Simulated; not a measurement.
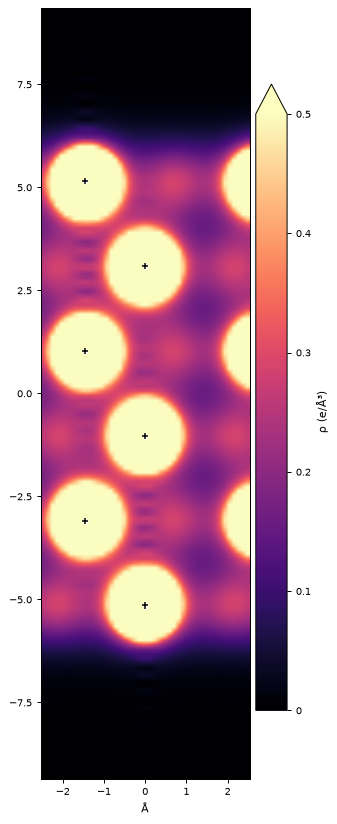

The valence pseudo-density on a plane through atoms (crosses mark nuclei in the plane).

Theory: DFT PBEsol, scalar-relativistic, plane waves, PAW.

Candidates:
A. HfS2 (slab), a = 3.59 Å, b = 3.59 Å, c = 23.85 Å, α = 90.00°, β = 90.00°, γ = 120.00°. The program warned that a starting moment wasn't kept; spin-polarised, but the moments vanished.
B. Cu (slab), a = 2.52 Å, b = 2.52 Å, c = 25.29 Å, α = 90.00°, β = 90.00°, γ = 120.00°. Computed without spin polarisation.
C. Al2Ru, a = 4.70 Å, b = 7.98 Å, c = 8.77 Å, α = 90.00°, β = 90.00°, γ = 90.00°. Space group Fddd; a cell that goes back to a database of computed crystals (as listed there, or changed since), not necessarily the ambient phase; computed without spin polarisation.

Which system is this?

Answer. Candidate B: Cu on the (110) plane of the calculation cell, a cut from vacuum to vacuum, which holds Cu. Cu–Cu (2.52 Å): the density is about 0.29 e/Å³ at the midpoint.

Wall time of the runs with 6 atoms in the input: PBEsol cell relaxation, 29 s on 2 threads; PBEsol single point (2 runs), 45 to 49 s each on one thread. They ran on various Arm Neoverse and Intel Xeon processors. This isn't a like-for-like benchmark. The hosts were shared with other jobs. The program was a development build.
